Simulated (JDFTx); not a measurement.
# AlN: band-structure run

The run: band-structure run of AlN (4 atoms in the cell). Method and program: Kohn-Sham DFT of a periodic cell, LDA, PseudoDojo-SR-LDA-0.4.1-standard, no spin polarisation (JDFTx 1.7.0 (patched build)).

The structure derives from an entry of the Crystallography Open Database.

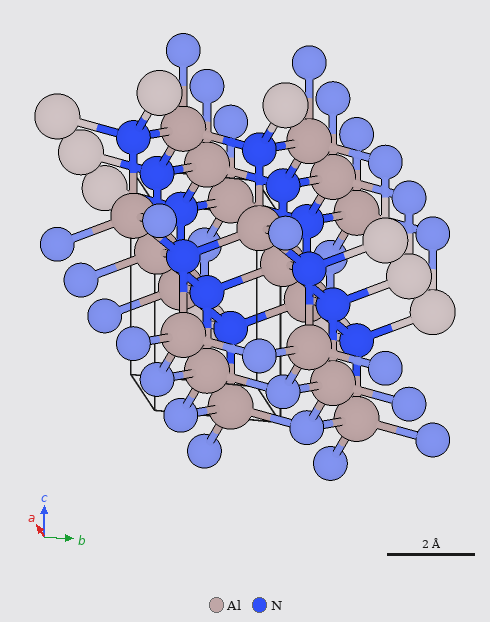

Fig. 1: The structure (ball-and-stick view of the cell of the calculation, repeated 3 × 2 × 1, seen at an oblique angle; neighbours outside the cell are drawn fainter).

### The input
```
include AlN.lattice
coords-type Lattice
include AlN.ionpos

ion-species pseudo/Al.upf
ion-species pseudo/N.upf
elec-cutoff 42 336
elec-ex-corr lda-PW
elec-smearing Fermi 0.0018374661
elec-n-bands 14
electronic-minimize nIterations 30 energyDiffThreshold 1e-06
davidson-band-ratio 1.3
forces-output-coords Cartesian
include path.kpoints
symmetries none
fix-electron-density run.$VAR

dump-name bands.$VAR
dump End Ecomponents EigStats BandEigs Kpoints Forces
```

### File AlN.lattice
```
lattice \
    5.8827174260    -2.9413587130     0.0000000000 \
    0.0000000000     5.0945827342     0.0000000000 \
    0.0000000000     0.0000000000     9.4127258268
```

### File AlN.ionpos
```
ion Al     0.6666666667     0.3333333333     0.5000000000 1
ion Al     0.3333333333     0.6666666667     0.0000000000 1
ion N      0.6666666667     0.3333333333     0.8800000000 1
ion N      0.3333333333     0.6666666667     0.3800000000 1
```

### File path.kpoints
```
kpoint +0.0000000000 +0.0000000000 +0.0000000000 0.020000000000
kpoint +0.0833333333 +0.0000000000 +0.0000000000 0.020000000000
kpoint +0.1666666667 +0.0000000000 +0.0000000000 0.020000000000
kpoint +0.2500000000 +0.0000000000 +0.0000000000 0.020000000000
kpoint +0.3333333333 +0.0000000000 +0.0000000000 0.020000000000
kpoint +0.4166666667 +0.0000000000 +0.0000000000 0.020000000000
kpoint +0.5000000000 +0.0000000000 +0.0000000000 0.020000000000
kpoint +0.4444444444 +0.1111111111 +0.0000000000 0.020000000000
kpoint +0.3888888889 +0.2222222222 +0.0000000000 0.020000000000
kpoint +0.3333333333 +0.3333333333 +0.0000000000 0.020000000000
kpoint +0.2916666667 +0.2916666667 +0.0000000000 0.020000000000
kpoint +0.2500000000 +0.2500000000 +0.0000000000 0.020000000000
kpoint +0.2083333333 +0.2083333333 +0.0000000000 0.020000000000
kpoint +0.1666666667 +0.1666666667 +0.0000000000 0.020000000000
kpoint +0.1250000000 +0.1250000000 +0.0000000000 0.020000000000
kpoint +0.0833333333 +0.0833333333 +0.0000000000 0.020000000000
kpoint +0.0416666667 +0.0416666667 +0.0000000000 0.020000000000
kpoint +0.0000000000 +0.0000000000 +0.0000000000 0.020000000000
kpoint +0.0000000000 +0.0000000000 +0.1666666667 0.020000000000
kpoint +0.0000000000 +0.0000000000 +0.3333333333 0.020000000000
kpoint +0.0000000000 +0.0000000000 +0.5000000000 0.020000000000
kpoint +0.0714285714 +0.0000000000 +0.5000000000 0.020000000000
kpoint +0.1428571429 +0.0000000000 +0.5000000000 0.020000000000
kpoint +0.2142857143 +0.0000000000 +0.5000000000 0.020000000000
kpoint +0.2857142857 +0.0000000000 +0.5000000000 0.020000000000
kpoint +0.3571428571 +0.0000000000 +0.5000000000 0.020000000000
kpoint +0.4285714286 +0.0000000000 +0.5000000000 0.020000000000
kpoint +0.5000000000 +0.0000000000 +0.5000000000 0.020000000000
kpoint +0.4583333333 +0.0833333333 +0.5000000000 0.020000000000
kpoint +0.4166666667 +0.1666666667 +0.5000000000 0.020000000000
kpoint +0.3750000000 +0.2500000000 +0.5000000000 0.020000000000
kpoint +0.3333333333 +0.3333333333 +0.5000000000 0.020000000000
kpoint +0.2962962963 +0.2962962963 +0.5000000000 0.020000000000
kpoint +0.2592592593 +0.2592592593 +0.5000000000 0.020000000000
kpoint +0.2222222222 +0.2222222222 +0.5000000000 0.020000000000
kpoint +0.1851851852 +0.1851851852 +0.5000000000 0.020000000000
kpoint +0.1481481481 +0.1481481481 +0.5000000000 0.020000000000
kpoint +0.1111111111 +0.1111111111 +0.5000000000 0.020000000000
kpoint +0.0740740741 +0.0740740741 +0.5000000000 0.020000000000
kpoint +0.0370370370 +0.0370370370 +0.5000000000 0.020000000000
kpoint +0.0000000000 +0.0000000000 +0.5000000000 0.020000000000
kpoint +0.5000000000 +0.0000000000 +0.5000000000 0.020000000000
kpoint +0.5000000000 +0.0000000000 +0.3750000000 0.020000000000
kpoint +0.5000000000 +0.0000000000 +0.2500000000 0.020000000000
kpoint +0.5000000000 +0.0000000000 +0.1250000000 0.020000000000
kpoint +0.5000000000 +0.0000000000 +0.0000000000 0.020000000000
kpoint +0.3333333333 +0.3333333333 +0.0000000000 0.020000000000
kpoint +0.3333333333 +0.3333333333 +0.1666666667 0.020000000000
kpoint +0.3333333333 +0.3333333333 +0.3333333333 0.020000000000
kpoint +0.3333333333 +0.3333333333 +0.5000000000 0.020000000000
```

Machine: 1 thread of Arm Neoverse V2, 24 GiB of memory available, shared host.

Launch command:
```bash
jdftx -c 1 -i bands.in -o bands.out
```

### The program's output
```
*************** JDFTx 1.7.0 (patched build) ***************

Input parsed successfully to the following command list (including defaults):

basis kpoint-dependent
coords-type Lattice
core-overlap-check vector
coulomb-interaction Periodic
davidson-band-ratio 1.3
dump End Forces BandEigs EigStats Ecomponents Kpoints
dump-name bands.$VAR
elec-cutoff 42 336
elec-eigen-algo Davidson
elec-ex-corr lda-PW
elec-n-bands 14 1
elec-smearing Fermi 0.00183747
electronic-minimize  \
	dirUpdateScheme      FletcherReeves \
	linminMethod         DirUpdateRecommended \
	nIterations          30 \
	history              15 \
	knormThreshold       0 \
	maxThreshold         no \
	energyDiffThreshold  1e-06 \
	nEnergyDiff          2 \
	convergeAll          no \
	alphaTstart          1 \
	alphaTmin            1e-10 \
	updateTestStepSize   yes \
	alphaTreduceFactor   0.1 \
	alphaTincreaseFactor 3 \
	nAlphaAdjustMax      3 \
	wolfeEnergy          0.0001 \
	wolfeGradient        0.9 \
	abortOnFailedStep    no \
	fdTest               no
exchange-regularization WignerSeitzTruncated
fix-electron-density run.$VAR
fluid None
fluid-ex-corr lda-TF lda-PZ
fluid-gummel-loop 10 1.000000e-05
fluid-minimize  \
	dirUpdateScheme      PolakRibiere \
	linminMethod         DirUpdateRecommended \
	nIterations          100 \
	history              15 \
	knormThreshold       0 \
	maxThreshold         no \
	energyDiffThreshold  0 \
	nEnergyDiff          2 \
	convergeAll          no \
	alphaTstart          1 \
	alphaTmin            1e-10 \
	updateTestStepSize   yes \
	alphaTreduceFactor   0.1 \
	alphaTincreaseFactor 3 \
	nAlphaAdjustMax      3 \
	wolfeEnergy          0.0001 \
	wolfeGradient        0.9 \
	abortOnFailedStep    no \
	fdTest               no
fluid-solvent H2O 55.338 ScalarEOS \
	epsBulk 78.4 \
	pMol 0.92466 \
	epsInf 1.77 \
	Pvap 1.06736e-10 \
	sigmaBulk 4.62e-05 \
	Rvdw 2.61727 \
	Res 1.42 \
	tauNuc 343133 \
	poleEl 15 7 1
forces-output-coords Cartesian
ion Al   0.666666666700000   0.333333333300000   0.500000000000000 1
ion Al   0.333333333300000   0.666666666700000   0.000000000000000 1
ion N   0.666666666700000   0.333333333300000   0.880000000000000 1
ion N   0.333333333300000   0.666666666700000   0.380000000000000 1
ion-species pseudo/Al.upf
ion-species pseudo/N.upf
ion-width 0
ionic-minimize  \
	dirUpdateScheme      L-BFGS \
	linminMethod         DirUpdateRecommended \
	nIterations          0 \
	history              15 \
	knormThreshold       0.0001 \
	maxThreshold         no \
	energyDiffThreshold  1e-06 \
	nEnergyDiff          2 \
	convergeAll          no \
	alphaTstart          1 \
	alphaTmin            1e-10 \
	updateTestStepSize   yes \
	alphaTreduceFactor   0.1 \
	alphaTincreaseFactor 3 \
	nAlphaAdjustMax      3 \
	wolfeEnergy          0.0001 \
	wolfeGradient        0.9 \
	abortOnFailedStep    no \
	fdTest               no
kpoint   0.000000000000   0.000000000000   0.000000000000  0.02000000000000
kpoint   0.083333333300   0.000000000000   0.000000000000  0.02000000000000
kpoint   0.166666666700   0.000000000000   0.000000000000  0.02000000000000
kpoint   0.250000000000   0.000000000000   0.000000000000  0.02000000000000
kpoint   0.333333333300   0.000000000000   0.000000000000  0.02000000000000
kpoint   0.416666666700   0.000000000000   0.000000000000  0.02000000000000
kpoint   0.500000000000   0.000000000000   0.000000000000  0.02000000000000
kpoint   0.444444444400   0.111111111100   0.000000000000  0.02000000000000
kpoint   0.388888888900   0.222222222200   0.000000000000  0.02000000000000
kpoint   0.333333333300   0.333333333300   0.000000000000  0.02000000000000
kpoint   0.291666666700   0.291666666700   0.000000000000  0.02000000000000
kpoint   0.250000000000   0.250000000000   0.000000000000  0.02000000000000
kpoint   0.208333333300   0.208333333300   0.000000000000  0.02000000000000
kpoint   0.166666666700   0.166666666700   0.000000000000  0.02000000000000
kpoint   0.125000000000   0.125000000000   0.000000000000  0.02000000000000
kpoint   0.083333333300   0.083333333300   0.000000000000  0.02000000000000
kpoint   0.041666666700   0.041666666700   0.000000000000  0.02000000000000
kpoint   0.000000000000   0.000000000000   0.000000000000  0.02000000000000
kpoint   0.000000000000   0.000000000000   0.166666666700  0.02000000000000
kpoint   0.000000000000   0.000000000000   0.333333333300  0.02000000000000
kpoint   0.000000000000   0.000000000000   0.500000000000  0.02000000000000
kpoint   0.071428571400   0.000000000000   0.500000000000  0.02000000000000
kpoint   0.142857142900   0.000000000000   0.500000000000  0.02000000000000
kpoint   0.214285714300   0.000000000000   0.500000000000  0.02000000000000
kpoint   0.285714285700   0.000000000000   0.500000000000  0.02000000000000
kpoint   0.357142857100   0.000000000000   0.500000000000  0.02000000000000
kpoint   0.428571428600   0.000000000000   0.500000000000  0.02000000000000
kpoint   0.500000000000   0.000000000000   0.500000000000  0.02000000000000
kpoint   0.458333333300   0.083333333300   0.500000000000  0.02000000000000
kpoint   0.416666666700   0.166666666700   0.500000000000  0.02000000000000
kpoint   0.375000000000   0.250000000000   0.500000000000  0.02000000000000
kpoint   0.333333333300   0.333333333300   0.500000000000  0.02000000000000
kpoint   0.296296296300   0.296296296300   0.500000000000  0.02000000000000
kpoint   0.259259259300   0.259259259300   0.500000000000  0.02000000000000
kpoint   0.222222222200   0.222222222200   0.500000000000  0.02000000000000
kpoint   0.185185185200   0.185185185200   0.500000000000  0.02000000000000
kpoint   0.148148148100   0.148148148100   0.500000000000  0.02000000000000
kpoint   0.111111111100   0.111111111100   0.500000000000  0.02000000000000
kpoint   0.074074074100   0.074074074100   0.500000000000  0.02000000000000
kpoint   0.037037037000   0.037037037000   0.500000000000  0.02000000000000
kpoint   0.000000000000   0.000000000000   0.500000000000  0.02000000000000
kpoint   0.500000000000   0.000000000000   0.500000000000  0.02000000000000
kpoint   0.500000000000   0.000000000000   0.375000000000  0.02000000000000
kpoint   0.500000000000   0.000000000000   0.250000000000  0.02000000000000
kpoint   0.500000000000   0.000000000000   0.125000000000  0.02000000000000
kpoint   0.500000000000   0.000000000000   0.000000000000  0.02000000000000
kpoint   0.333333333300   0.333333333300   0.000000000000  0.02000000000000
kpoint   0.333333333300   0.333333333300   0.166666666700  0.02000000000000
kpoint   0.333333333300   0.333333333300   0.333333333300  0.02000000000000
kpoint   0.333333333300   0.333333333300   0.500000000000  0.02000000000000
kpoint-folding 1 1 1
latt-move-scale 1 1 1
latt-scale 1 1 1
lattice  \
	   5.882717426000000   -2.941358713000000    0.000000000000000  \
	   0.000000000000000    5.094582734200000    0.000000000000000  \
	   0.000000000000000    0.000000000000000    9.412725826799999
lattice-minimize  \
	dirUpdateScheme      L-BFGS \
	linminMethod         DirUpdateRecommended \
	nIterations          0 \
	history              15 \
	knormThreshold       0 \
	maxThreshold         no \
	energyDiffThreshold  1e-06 \
	nEnergyDiff          2 \
	convergeAll          no \
	alphaTstart          1 \
	alphaTmin            1e-10 \
	updateTestStepSize   yes \
	alphaTreduceFactor   0.1 \
	alphaTincreaseFactor 3 \
	nAlphaAdjustMax      3 \
	wolfeEnergy          0.0001 \
	wolfeGradient        0.9 \
	abortOnFailedStep    no \
	fdTest               no
lcao-params -1 1e-06 0.00183747
pcm-variant GLSSA13
perturb-minimize  \
	nIterations            0 \
	algorithm              MINRES \
	residualTol            0.0001 \
	residualDiffThreshold  0.0001 \
	CGBypass               no \
	recomputeResidual      no
spintype no-spin
subspace-rotation-factor 1 yes
symmetries none
symmetry-threshold 0.0001

Applied RMS atom displacement 0 bohrs to make symmetries exact.

---------- Initializing the Grid ----------
R =
[      5.88272     -2.94136            0  ]
[            0      5.09458            0  ]
[            0            0      9.41273  ]
unit cell volume = 282.099
G =
[    1.06808   0.616654         -0  ]
[          0    1.23331          0  ]
[          0         -0    0.66752  ]
Minimum fftbox size, Smin = [  52  52  80  ]
Chosen fftbox size, S = [  54  54  80  ]

---------- Initializing tighter grid for wavefunction operations ----------
R =
[      5.88272     -2.94136            0  ]
[            0      5.09458            0  ]
[            0            0      9.41273  ]
unit cell volume = 282.099
G =
[    1.06808   0.616654         -0  ]
[          0    1.23331          0  ]
[          0         -0    0.66752  ]
Minimum fftbox size, Smin = [  36  36  56  ]
Chosen fftbox size, S = [  36  36  56  ]

---------- Exchange Correlation functional ----------
Initalized Slater LDA exchange.
Initalized Perdew-Wang LDA correlation.

---------- Setting up pseudopotentials ----------
Width of ionic core gaussian charges (only for fluid interactions / plotting) set to 0

Reading pseudopotential file 'pseudo/Al.upf':
  'Al' pseudopotential, 'SLA  PW   NOGX NOGC' functional
  Generated using ONCVPSP code by D. R. Hamann
  3 valence electrons, 2 orbitals, 6 projectors, 1001 radial grid points, with lMax = 2
    3S    l: 0   occupation:  2.0   eigenvalue: -0.287752
    3P    l: 1   occupation:  1.0   eigenvalue: -0.102308
  Core radius for overlap checks: 1.74 bohrs.

Reading pseudopotential file 'pseudo/N.upf':
  'N' pseudopotential, 'SLA  PW   NOGX NOGC' functional
  Generated using ONCVPSP code by D. R. Hamann
  5 valence electrons, 2 orbitals, 4 projectors, 1001 radial grid points, with lMax = 1
    2S    l: 0   occupation:  2.0   eigenvalue: -0.676963
    2P    l: 1   occupation:  3.0   eigenvalue: -0.266038
  Core radius for overlap checks: 1.31 bohrs.

Initialized 2 species with 4 total atoms.

Folded 50 k-points by 1x1x1 to 50 k-points.

---------- Setting up k-points, bands, fillings ----------
No reducable k-points.
Computing the number of bands and number of electrons
Calculating initial fillings.
nElectrons:  16.000000   nBands: 14   nStates: 50

----- Setting up reduced wavefunction bases (one per k-point) -----
average nbasis = 3670.680 , ideal nbasis = 3667.499

---------- Setting up ewald sum ----------
Optimum gaussian width for ewald sums = 2.076670 bohr.
Real space sum over 1089 unit cells with max indices [  5  5  4  ]
Reciprocal space sum over 2873 terms with max indices [  6  6  8  ]

---------- Allocating electronic variables ----------
Reading n from file 'run.n' ... done
Initializing wave functions:  linear combination of atomic orbitals

----------- Band structure minimization -------------
Minimization will be done independently for each quantum number.

---- Minimization of quantum number:     0  [ +0.0000000 +0.0000000 +0.0000000 ]  0.040000000 ----
BandDavidson: Iter:   0  Eband: +0.187669137020788
BandDavidson: Iter:   1  Eband: +0.172455881144416  dEband: -1.521326e-02
BandDavidson: Iter:   2  Eband: +0.170633390743515  dEband: -1.822490e-03
BandDavidson: Iter:   3  Eband: +0.170046813397995  dEband: -5.865773e-04
[... 789 lines of inner loops ...]
BandDavidson: Iter:  11  Eband: +0.154316632525116  dEband: -1.334651e-06
BandDavidson: Iter:  12  Eband: +0.154315930504258  dEband: -7.020209e-07
BandDavidson: Converged (dEband<1.000000e-06)
	FillingsUpdate:  mu: +0.300000000  nElectrons: 16.000000

Dumping 'bands.eigStats' ...
	eMin: -0.301147 at state 0 ( [ +0.000000 +0.000000 +0.000000 ] spin 0 )
	HOMO: +0.249637 at state 17 ( [ +0.000000 +0.000000 +0.000000 ] spin 0 )
	mu  : +0.300000
	LUMO: +0.406034 at state 0 ( [ +0.000000 +0.000000 +0.000000 ] spin 0 )
	eMax: +0.725386 at state 17 ( [ +0.000000 +0.000000 +0.000000 ] spin 0 )
	HOMO-LUMO gap: +0.156397
	Optical gap  : +0.156397 at state 17 ( [ +0.000000 +0.000000 +0.000000 ] spin 0 )
Done!
```

### Summary

| quantity | value |
| --- | --- |
| outcome | converged |
| space group (tolerance 0.01 Å) | P6₃mc (186) |
| electrons treated | 16 |
| gap on the band path | 4.26 eV |
| wall time | 32 s |
| peak memory | 0.1 GiB |
